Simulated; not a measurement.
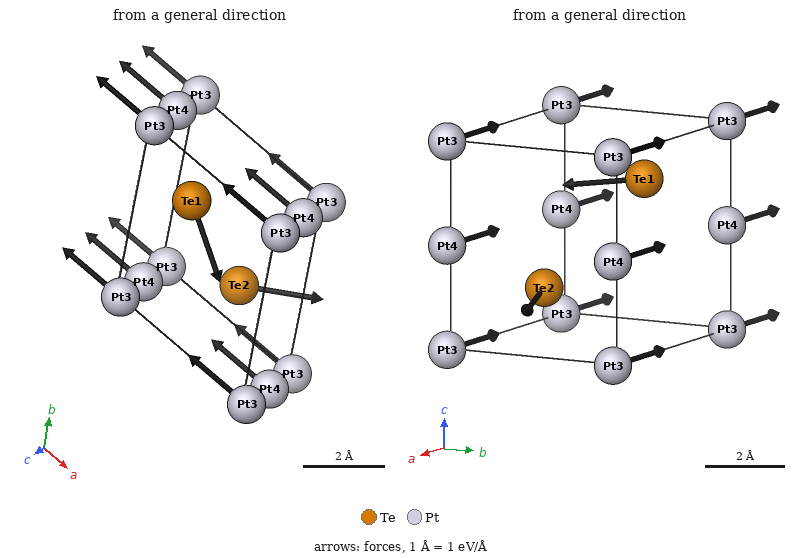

Crystal structure, spheres-only style, seen from two general directions. Thin lines show the cell (the run's own, in a reduced setting), with boundary atoms drawn in all their periodic places. The arrows are the computed forces on the atoms.

System: TePt. All computed values are from DFT PBEsol, scalar-relativistic, plane waves, PAW. Settings: plane waves up to 420 eV, k-points about 0.17 Å⁻¹ apart, Gaussian smearing of 0.1 eV, no spin polarisation.

Q: Has this structure been optimised to equilibrium?

A: No. The atoms still feel forces of up to about 1.7 eV/Å, far above a usual threshold of 0.01 to 0.03 eV/Å.

Q: How large is the mean force on each element?

A: Mean magnitudes: about Te 1.7 eV/Å, Pt 1.4 eV/Å.

The cell started as a structure as deposited in the Crystallography Open Database. The cell was then strained or its atoms displaced on purpose. An electronic-structure calculation with the program was run on it.

Run time: the PBEsol single point behind this (4 atoms in its input) took 78 s of wall time on one thread (processor not recorded). The command was `dft run input.yaml --threads 1 --pin off --max-ram 1331MiB --backend cpu --events-out ev --progress --plain --runs-dir out`. The program was a development build.
